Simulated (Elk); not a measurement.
**Run report: CrB₂, single-point calculation (part 2 of 2)**

CrB₂ (P6/mmm, 3 atoms in the cell); DFT, LDA (Perdew-Wang), all-electron APW+lo, Dirac cores, scalar-relativistic bands, spin-polarised (Elk 11.2.3 (patched build)); R·Gmax 7.5, 11×11×10 k-mesh, collinear spins. The structure derives from an entry of the Crystallography Open Database. It belongs to a series of runs on one base structure; here: magnetic structure factors without spin-orbit coupling, Elk.

Geometry of the input (Å; fractional positions):
```
2.9700  0.0000  0.0000
-1.4850  2.5721  0.0000
0.0000  0.0000  3.0700
Cr 0.0000  0.0000  0.0000
B  0.3333  0.6667  0.5000
B  0.6667  0.3333  0.5000
```

INFO.OUT, continued
```
Energies :
 Fermi                       :     0.46554980849285
 sum of occupied eigenvalues :     -629.43280152270
 electron kinetic            :      1108.9955199202
 core electron kinetic       :      1002.2524183929
 Coulomb                     :     -2152.6792567974
 Coulomb potential           :     -1666.3805361006
 nuclear-nuclear             :     -198.60928694172
 electron-nuclear            :     -2246.7859257184
 Hartree                     :      292.71595586267
 Madelung                    :     -1319.4889887471
 xc potential                :     -72.033578871428
 xc effective B-field        :    -0.14207002789033E-01
 external B-field            :      0.0000000000000
 exchange                    :     -51.827286439442
 correlation                 :     -2.6610802930978
 electron entropic           :    -0.25240890579348E-03
 total energy                :     -1098.1723560186
 (external B-field energy excluded from total)

Charges :
 core                        :    14.00000000
 valence                     :    20.00000000
 interstitial                :    5.560124449
 muffin-tins (core leakage)
  species : 1 (Cr)
   atom 1                    :    21.78843299     ( -0.7226533700E-06)
  species : 2 (B)
   atom 1                    :    3.325721280     (  0.7252506142E-03)
   atom 2                    :    3.325721280     (  0.7252506142E-03)
 total in muffin-tins        :    28.43987555
 total calculated charge     :    33.99847328
 total charge                :    34.00000000
 error                       :   0.1526721937E-02

Moments :
 interstitial                :   0.7128131301E-01
 muffin-tins
  species : 1 (Cr)
   atom 1                    :   0.7611309904
  species : 2 (B)
   atom 1                    :  -0.3961410665E-02
   atom 2                    :  -0.3961410665E-02
 total in muffin-tins        :   0.7532081691
 total moment                :   0.8244894821

┌──────────────────────────────┐
│ Self-consistent loop stopped │
└──────────────────────────────┘

Warning : core states of species 2 leak from the muffin-tin :   0.7252506142E-03

Wrote STATE.OUT
```

File SYMCRYS.OUT
```
(translation vectors and rotation matrices are in lattice coordinates)

  24 : nsymcrys

Crystal symmetry :    1
 spatial translation :
   0.000000000       0.000000000       0.000000000
 spatial rotation :
   1   0   0
   0   1   0
   0   0   1
 global spin rotation :
   1   0   0
   0   1   0
   0   0   1

Crystal symmetry :    2
 spatial translation :
   0.000000000       0.000000000       0.000000000
 spatial rotation :
  -1   0   0
   0  -1   0
   0   0  -1
 global spin rotation :
   1   0   0
   0   1   0
   0   0   1

Crystal symmetry :    3
 spatial translation :
   0.000000000       0.000000000       0.000000000
 spatial rotation :
  -1   0   0
  -1   1   0
   0   0   1
 global spin rotation :
   1   0   0
   0   1   0
   0   0   1

Crystal symmetry :    4
 spatial translation :
   0.000000000       0.000000000       0.000000000
 spatial rotation :
  -1   0   0
   0  -1   0
   0   0   1
 global spin rotation :
   1   0   0
   0   1   0
   0   0   1

Crystal symmetry :    5
 spatial translation :
   0.000000000       0.000000000       0.000000000
 spatial rotation :
  -1   1   0
  -1   0   0
   0   0  -1
 global spin rotation :
   1   0   0
   0   1   0
   0   0   1

Crystal symmetry :    6
 spatial translation :
   0.000000000       0.000000000       0.000000000
 spatial rotation :
  -1   1   0
  -1   0   0
   0   0   1
 global spin rotation :
   1   0   0
   0   1   0
   0   0   1

Crystal symmetry :    7
 spatial translation :
   0.000000000       0.000000000       0.000000000
 spatial rotation :
  -1   1   0
   0   1   0
   0   0  -1
 global spin rotation :
   1   0   0
   0   1   0
   0   0   1

Crystal symmetry :    8
 spatial translation :
   0.000000000       0.000000000       0.000000000
 spatial rotation :
  -1   1   0
   0   1   0
   0   0   1
 global spin rotation :
   1   0   0
   0   1   0
   0   0   1

Crystal symmetry :    9
 spatial translation :
   0.000000000       0.000000000       0.000000000
 spatial rotation :
   0  -1   0
  -1   0   0
   0   0  -1
 global spin rotation :
   1   0   0
   0   1   0
   0   0   1

Crystal symmetry :   10
 spatial translation :
   0.000000000       0.000000000       0.000000000
 spatial rotation :
   0  -1   0
  -1   0   0
   0   0   1
 global spin rotation :
   1   0   0
   0   1   0
   0   0   1

Crystal symmetry :   11
 spatial translation :
   0.000000000       0.000000000       0.000000000
 spatial rotation :
   0  -1   0
   1  -1   0
   0   0  -1
 global spin rotation :
   1   0   0
   0   1   0
   0   0   1

Crystal symmetry :   12
 spatial translation :
   0.000000000       0.000000000       0.000000000
 spatial rotation :
   0  -1   0
   1  -1   0
   0   0   1
 global spin rotation :
   1   0   0
   0   1   0
   0   0   1

Crystal symmetry :   13
 spatial translation :
   0.000000000       0.000000000       0.000000000
 spatial rotation :
   0   1   0
  -1   1   0
   0   0  -1
 global spin rotation :
   1   0   0
   0   1   0
   0   0   1

Crystal symmetry :   14
 spatial translation :
   0.000000000       0.000000000       0.000000000
 spatial rotation :
   0   1   0
  -1   1   0
   0   0   1
 global spin rotation :
   1   0   0
   0   1   0
   0   0   1

Crystal symmetry :   15
 spatial translation :
   0.000000000       0.000000000       0.000000000
 spatial rotation :
   0   1   0
   1   0   0
   0   0  -1
 global spin rotation :
   1   0   0
   0   1   0
   0   0   1

Crystal symmetry :   16
 spatial translation :
   0.000000000       0.000000000       0.000000000
 spatial rotation :
   0   1   0
   1   0   0
   0   0   1
 global spin rotation :
   1   0   0
   0   1   0
   0   0   1

Crystal symmetry :   17
 spatial translation :
   0.000000000       0.000000000       0.000000000
 spatial rotation :
   1  -1   0
   0  -1   0
   0   0  -1
 global spin rotation :
   1   0   0
   0   1   0
   0   0   1

Crystal symmetry :   18
 spatial translation :
   0.000000000       0.000000000       0.000000000
 spatial rotation :
   1  -1   0
   0  -1   0
   0   0   1
 global spin rotation :
   1   0   0
   0   1   0
   0   0   1

Crystal symmetry :   19
 spatial translation :
   0.000000000       0.000000000       0.000000000
 spatial rotation :
   1  -1   0
   1   0   0
   0   0  -1
 global spin rotation :
   1   0   0
   0   1   0
   0   0   1

Crystal symmetry :   20
 spatial translation :
   0.000000000       0.000000000       0.000000000
 spatial rotation :
   1  -1   0
   1   0   0
   0   0   1
 global spin rotation :
   1   0   0
   0   1   0
   0   0   1

Crystal symmetry :   21
 spatial translation :
   0.000000000       0.000000000       0.000000000
 spatial rotation :
   1   0   0
   0   1   0
   0   0  -1
 global spin rotation :
   1   0   0
   0   1   0
   0   0   1

Crystal symmetry :   22
 spatial translation :
   0.000000000       0.000000000       0.000000000
 spatial rotation :
  -1   0   0
  -1   1   0
   0   0  -1
 global spin rotation :
   1   0   0
   0   1   0
   0   0   1

Crystal symmetry :   23
 spatial translation :
   0.000000000       0.000000000       0.000000000
 spatial rotation :
   1   0   0
   1  -1   0
   0   0  -1
 global spin rotation :
   1   0   0
   0   1   0
   0   0   1

Crystal symmetry :   24
 spatial translation :
   0.000000000       0.000000000       0.000000000
 spatial rotation :
   1   0   0
   1  -1   0
   0   0   1
 global spin rotation :
   1   0   0
   0   1   0
   0   0   1
```

File EVALCORE.OUT
```
Species :    1 (Cr), atom :    1
 n =  1, l =  0, k =  1 :   -215.0170080
 n =  2, l =  0, k =  1 :   -23.93030779
 n =  2, l =  1, k =  1 :   -20.27516069
 n =  2, l =  1, k =  2 :   -19.95830316

Species :    2 (B), atom :    1
 n =  1, l =  0, k =  1 :   -5.834098294

Species :    2 (B), atom :    2
 n =  1, l =  0, k =  1 :   -5.834098294
```

File LINENGY.OUT
```
Species : 1 (Cr), atom : 1
 APW functions :
  l = 0, energy derivative = 0 :   0.1500000000
  l = 1, energy derivative = 0 :   0.1500000000
  l = 2, energy derivative = 0 :   0.1500000000
  l = 3, energy derivative = 0 :   0.1500000000
  l = 4, energy derivative = 0 :   0.1500000000
  l = 5, energy derivative = 0 :   0.1500000000
  l = 6, energy derivative = 0 :   0.1500000000
  l = 7, energy derivative = 0 :   0.1500000000
  l = 8, energy derivative = 0 :   0.1500000000
  l = 9, energy derivative = 0 :   0.1500000000
 local-orbital functions :
  l.o. = 1, l = 0, energy derivative = 0 :   0.1500000000
  l.o. = 1, l = 0, energy derivative = 1 :   0.1500000000
  l.o. = 2, l = 1, energy derivative = 0 :   0.1500000000
  l.o. = 2, l = 1, energy derivative = 1 :   0.1500000000
  l.o. = 3, l = 2, energy derivative = 0 :   0.1500000000
  l.o. = 3, l = 2, energy derivative = 1 :   0.1500000000
  l.o. = 4, l = 0, energy derivative = 0 :   0.1500000000
  l.o. = 4, l = 0, energy derivative = 0 :   -2.156149225
  l.o. = 5, l = 1, energy derivative = 0 :   0.1500000000
  l.o. = 5, l = 1, energy derivative = 0 :   -1.108385430
  l.o. = 6, l = 2, energy derivative = 0 :   0.1500000000
  l.o. = 6, l = 2, energy derivative = 0 :   0.5461168131
  l.o. = 7, l = 2, energy derivative = 0 :   0.1500000000
  l.o. = 7, l = 2, energy derivative = 1 :   0.1500000000
  l.o. = 7, l = 2, energy derivative = 2 :   0.1500000000

Species : 2 (B), atom : 1
 APW functions :
  l = 0, energy derivative = 0 :   0.1500000000
  l = 1, energy derivative = 0 :   0.1500000000
  l = 2, energy derivative = 0 :   0.1500000000
  l = 3, energy derivative = 0 :   0.1500000000
  l = 4, energy derivative = 0 :   0.1500000000
  l = 5, energy derivative = 0 :   0.1500000000
  l = 6, energy derivative = 0 :   0.1500000000
  l = 7, energy derivative = 0 :   0.1500000000
  l = 8, energy derivative = 0 :   0.1500000000
  l = 9, energy derivative = 0 :   0.1500000000
 local-orbital functions :
  l.o. = 1, l = 0, energy derivative = 0 :   0.1500000000
  l.o. = 1, l = 0, energy derivative = 1 :   0.1500000000
  l.o. = 2, l = 1, energy derivative = 0 :   0.1500000000
  l.o. = 2, l = 1, energy derivative = 1 :   0.1500000000
  l.o. = 3, l = 1, energy derivative = 0 :   0.1500000000
  l.o. = 3, l = 1, energy derivative = 1 :   0.1500000000
  l.o. = 3, l = 1, energy derivative = 2 :   0.1500000000

Species : 2 (B), atom : 2
 APW functions :
  l = 0, energy derivative = 0 :   0.1500000000
  l = 1, energy derivative = 0 :   0.1500000000
  l = 2, energy derivative = 0 :   0.1500000000
  l = 3, energy derivative = 0 :   0.1500000000
  l = 4, energy derivative = 0 :   0.1500000000
  l = 5, energy derivative = 0 :   0.1500000000
  l = 6, energy derivative = 0 :   0.1500000000
  l = 7, energy derivative = 0 :   0.1500000000
  l = 8, energy derivative = 0 :   0.1500000000
  l = 9, energy derivative = 0 :   0.1500000000
 local-orbital functions :
  l.o. = 1, l = 0, energy derivative = 0 :   0.1500000000
  l.o. = 1, l = 0, energy derivative = 1 :   0.1500000000
  l.o. = 2, l = 1, energy derivative = 0 :   0.1500000000
  l.o. = 2, l = 1, energy derivative = 1 :   0.1500000000
  l.o. = 3, l = 1, energy derivative = 0 :   0.1500000000
  l.o. = 3, l = 1, energy derivative = 1 :   0.1500000000
  l.o. = 3, l = 1, energy derivative = 2 :   0.1500000000
```

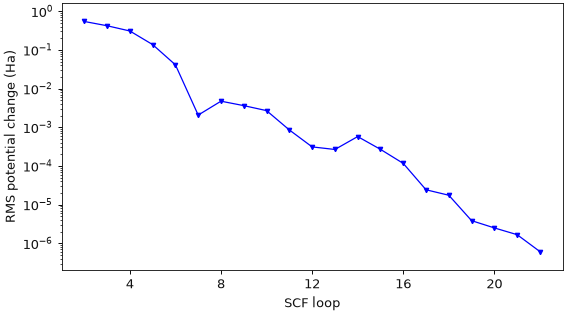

*Convergence of the self-consistent field: RMS potential change against the SCF loop.*

The residual falls unevenly and jumps up by a factor of two or more 2 times on the way down.

Key numbers

- outcome: converged
- space group (tolerance 0.01 Å): P6/mmm (191)
- total energy: −1098.172356 hartree
- Fermi energy: 0.465550 hartree
- hardware: 2 threads of Arm Neoverse V2, 24 GiB of memory available, shared host
- wall time: 2.1 min (CPU time 4.2 min)
- peak memory: 0.11 GiB

Notes

The electronic state found may not be the lowest one. The program warns: core states of species 2 leak from the muffin-tin.
